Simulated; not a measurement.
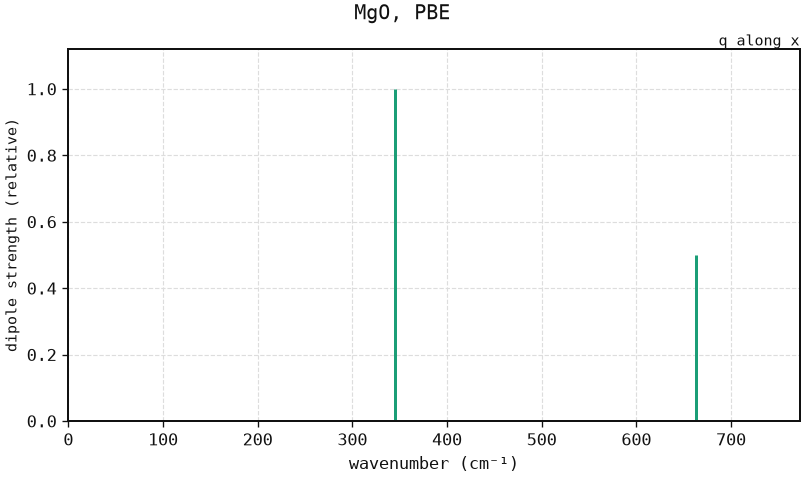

**Figure.** Polar optical modes, transverse and longitudinal, approaching the zone centre along x for MgO, space group Fm-3m (No. 225). The spectrum is scaled to its strongest line.

The transverse (TO, twofold) lines lie at 345.4 and the longitudinal (LO) ones at 662.8 cm⁻¹, the same along x, y and z by the cubic symmetry.

How it was computed, with an electronic-structure code: optical phonons of an insulator on the approach to the zone centre along x, y and z with the field of polar modes, imaginary frequencies are negative; plane waves with PAW datasets. Level: PBE, no spin polarisation.

wave cutoff 420 eV; k mesh 10×10×10; occupations fixed; pressure −3 GPa.

Structure:
```
Mg O
1.0
     0.00000    2.14180    2.14180
     2.14180    0.00000    2.14180
     2.14180    2.14180    0.00000
Mg O
1 1
Direct
  0.00000 0.00000 0.00000
  0.50000 0.50000 0.50000
```

Input of the run:
```
crystal:
  lattice:
    - [0.0, 2.1417990665, 2.1417990665]
    - [2.1417990665, 0.0, 2.1417990665]
    - [2.1417990665, 2.1417990665, 0.0]
  atoms:
    - { symbol: Mg, position: [0.0, 0.0, 0.0] }
    - { symbol: O, position: [0.5, 0.5, 0.5] }
basis:
  ecutwfc: 420
kpoints:
  mp_grid: { grid: [10, 10, 10] }
hamiltonian:
  xc: pbe
scf:
  occupations: { method: fixed }
output:
  eigenvalues: true
phonons:
  method: dfpt
  dielectric: true
  rigid_motions: translations
  eigenvectors: true
```

Command:
```bash
dft run input.yaml --threads 1 --pin off --max-ram 3072MiB --backend cpu --events-out ev --progress --plain --runs-dir out
```

Run time: the PBE phonon run behind this took 12 s on one thread of Arm Neoverse V1, with a peak memory of 0.36 GiB. The host was shared, and the program was a development build.
